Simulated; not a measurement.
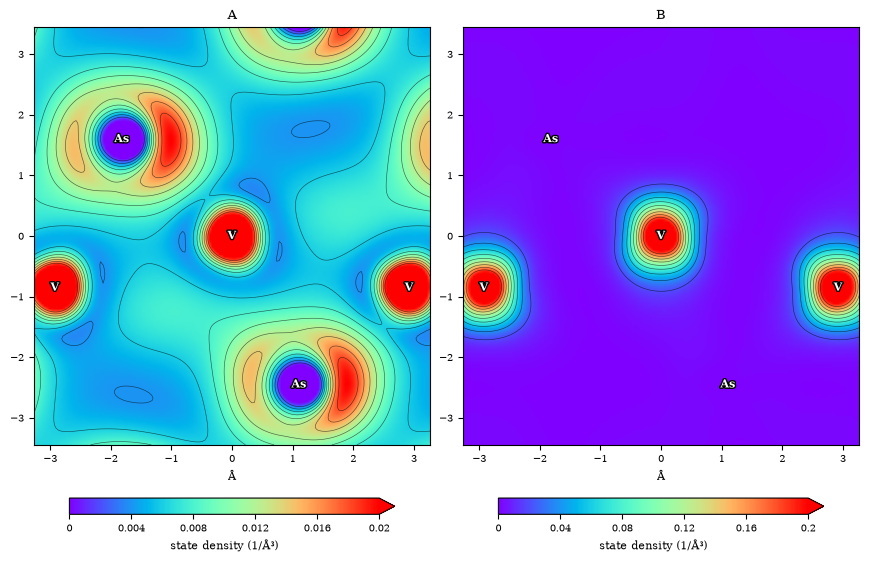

VAs: densities of the states in two energy windows, on the (010) plane of the conventional cell.

Space group Pnma; computed without spin polarisation. The cell comes from a database of computed structures, not from a measurement.

All numbers below come from DFT r2SCAN, scalar-relativistic, plane waves, PAW.

In a PAW calculation such maps are meaningful between the atoms, not at the nuclei.

Question: The windows, about the Fermi level, are −6.8 to −4.5 eV and 0.0 to +1.2 eV. Which panel shows which?

Answer: Panel A: −6.8 to −4.5 eV, the lower third of the occupied valence band, mainly As 4p (70 %) and V 3d (20 %).
Panel B: 0.0 to +1.2 eV, the empty states just over the Fermi level, mainly V 3d (95 %).
The characters are Löwdin shares on a minimal set of atomic orbitals.

Run times: of two timed runs behind this (inputs of 8 atoms), the shorter took 2 min of wall time and the longer 3.7 min, on 2 threads of Arm Neoverse N1. The hosts were shared with other jobs. The program was a development build.
